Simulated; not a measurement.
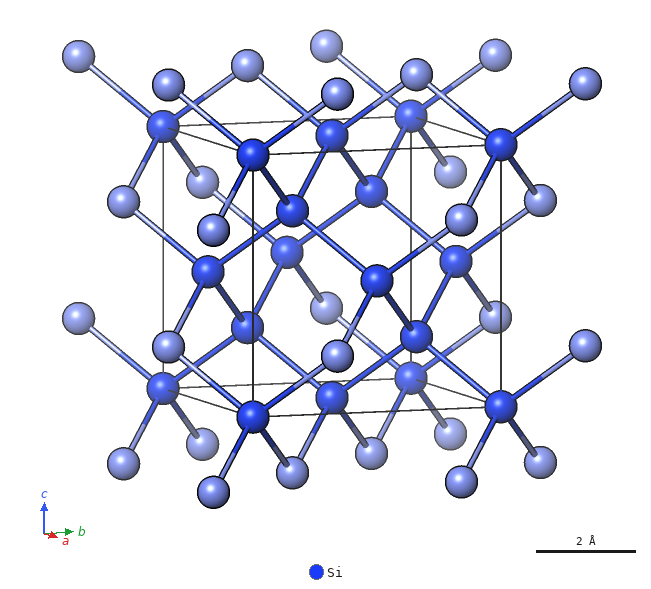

Ball-and-stick drawing of the structure, looking slightly off an axis. One conventional unit cell is framed, with atoms on its boundary repeated. Bonds that leave the box are completed with the atoms at their other ends, in fainter colours.

Si, diamond, space group Fd-3m (No. 227), a = 5.331 Å, b = 5.331 Å, c = 5.331 Å, α = 90.00°, β = 90.00°, γ = 90.00°. It goes back to a structure listed in the Materials Project. The cell was then strained or its atoms displaced on purpose. It was the input of a calculation with the program.

This one geometry was computed with an electronic-structure code (DFT, plane waves, PAW) at three levels of theory: HSE06, r2SCAN and PBE. It was relaxed with r2SCAN and then strained.

How does the band gap change with the level of theory?

Answer. PBE: a gap of 0.46 eV, indirect; r2SCAN: a gap of 0.65 eV, indirect; HSE06: a gap of 1.03 eV, indirect.

Collect the results in a table.

Answer.
| level | cutoff (eV) | k-mesh of the run's cell | gap (eV) | pressure (GPa) |
| --- | --- | --- | --- | --- |
| HSE06 | 420 | 6×6×6 | 1.03 | 6.8 |
| r2SCAN | 500 | 8×8×8 | 0.65 | 7.0 |
| PBE | 420 | 8×8×8 | 0.46 | 8.1 |

Gaps are taken on the k-mesh, the band path or extra points of each run.

Wall times with 2 atoms in the input: PBE single point, 0.34 s; r2SCAN single point, 0.67 s; HSE06 single point, 9.5 s. They ran on 4 threads of Arm Neoverse V2. Launch command: `dft run input.yaml --threads 4 --pin off --max-ram 5529MiB --backend cpu --events-out ev --progress --plain --runs-dir out`. This isn't a like-for-like benchmark. The hosts were shared with other jobs. The program was a development build.
